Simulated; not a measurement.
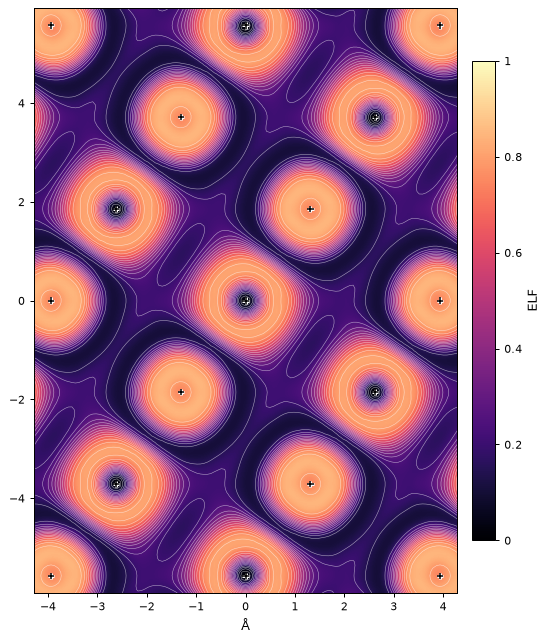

The ELF on a plane through atoms (crosses mark nuclei in the plane).

Theory: DFT PBE, scalar-relativistic, plane waves, PAW.

Candidates:
A. HfN, a = 3.22 Å, b = 3.22 Å, c = 7.88 Å, α = 90.00°, β = 90.00°, γ = 60.00°. Space group Fm-3m; computed without spin polarisation.
B. NbAs2, a = 9.43 Å, b = 3.41 Å, c = 7.87 Å, α = 90.00°, β = 119.40°, γ = 90.00°. Space group C2/m.

> Which candidate gave the map?

Candidate A: HfN on the (11̄0) plane of the calculation cell, which holds Hf and N. Hf–N (2.27 Å): the ELF peaks at about 0.80 in the valence shell of N, 0.7 Å from its nucleus, and is about 0.15 at the midpoint (no shared electron pair shows on this line). Hf–Hf (3.22 Å): the ELF is about 0.15 at the midpoint (no localised pair shows between them).

Cost: of two timed runs behind this (inputs of 6 atoms), the shorter took 51 s of wall time and the longer 90 s, on 2 threads of Intel Xeon 6975P-C (Granite Rapids) or Intel Xeon Platinum 8488C (Sapphire Rapids). The hosts were shared, and the program was a development build.
